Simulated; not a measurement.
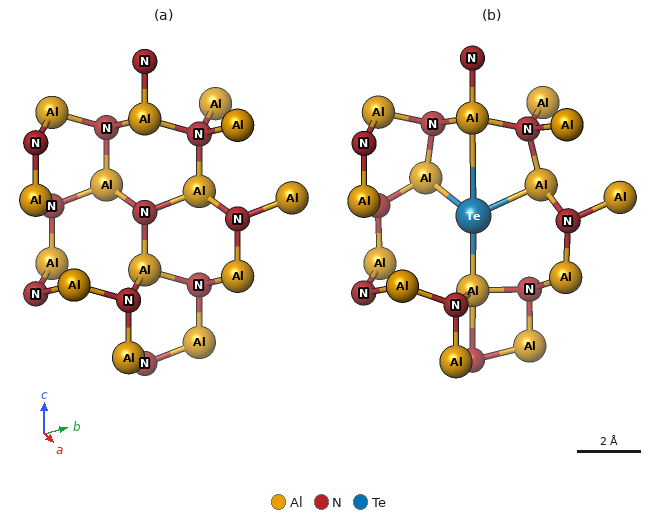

Left: perfect AlN. Right: the same region with one point defect, after relaxing the atoms in a supercell of 48 sites. Style: ball-and-stick. Shown: the atoms within 5.0 Å of one point, in a slice 3.4 Å thick across the line of sight, slightly off an axis.

The calculation used an electronic-structure code, DFT, PBE, plane-wave PAW, default files, scalar-relativistic. Settings: plane-wave cutoff 420 eV; k-point mesh 3 × 4 × 2; occupations fermi dirac; smearing width 0.01 eV; collinear spin. The axes drawn are those of the host's conventional cell.

Q: Which defect is it?

A: A nitrogen atom is replaced by tellurium.

The charge state of the cell is 0.

Q: How does the lattice respond?

A: In the host the N atom has 4 Al at 1.89 Å; the Te atom ends with 4 Al at 2.39 to 2.47 Å. Of the host's atoms, an aluminium atom moves furthest from its site, by 0.68 Å. The Te atom itself moves 0.11 Å from where it was put. The cell's net moment is 1.00 μB. Relaxing the atoms from the host's sites lowers the energy by 17.25 eV.

Limits of the set-up: the periodic images lie only 6.2 Å apart, so the values are limited by the cell's size.

A run of the calculation behind this (48 atoms in its input) took 7.9 min of wall time on 4 threads of Arm Neoverse V2, with a peak memory of 3 GiB. Command: `dft run input.yaml --threads 4 --pin off --max-ram 8192MiB --backend cpu --events-out ev --progress --plain --runs-dir out`. The machine was shared, so the time is rough. The program was a development build.
